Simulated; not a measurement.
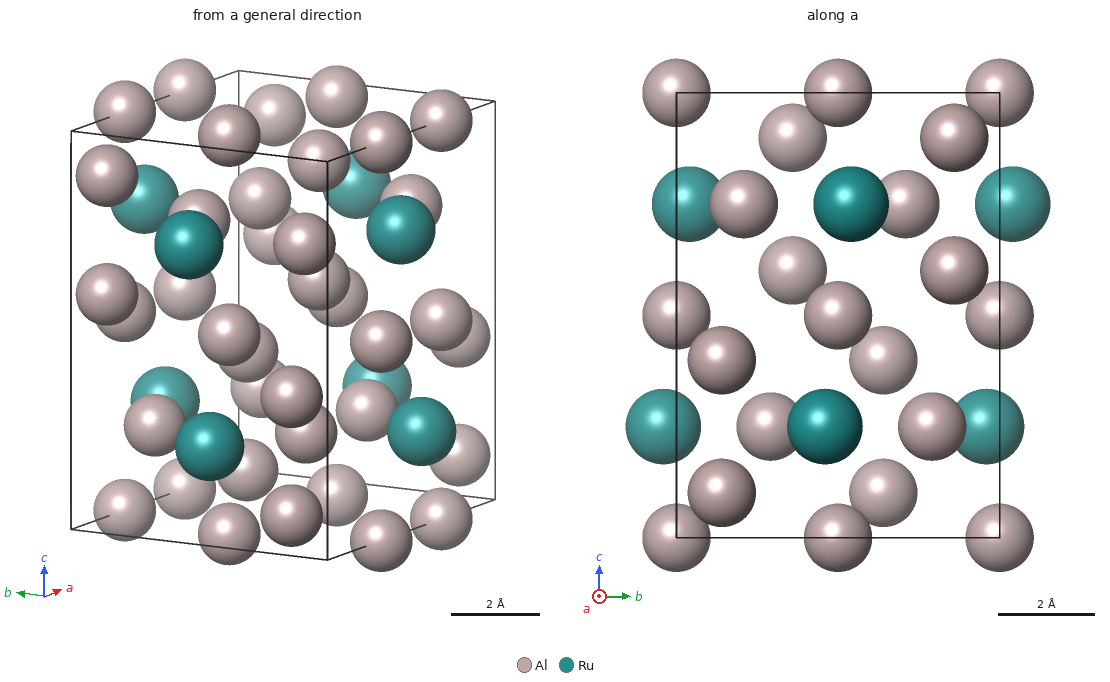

Spheres-only drawing of the structure, looking from a general direction and along the a axis. Lines trace the edges of the conventional unit cell.

### Work out the formula from the picture.

Al$_{6}$Ru. The cell holds 24 Al, 4 Ru, counting shared atoms by their share.

### State the lattice type.

Base-centred orthorhombic.

It derives from a structure listed in the Materials Project. It was relaxed at fixed volume with DFT r2SCAN, scalar-relativistic, plane waves, PAW.

At this level of theory the run's own cell isn't at rest (stretched, at -9 GPa), so its distances can differ from those at equilibrium, the more so the softer the solid.

Run time: the r2SCAN fixed-volume relaxation behind this took 72 s of wall time on 4 threads of virtual AMD Turin (Zen 5). Shared host; development build.
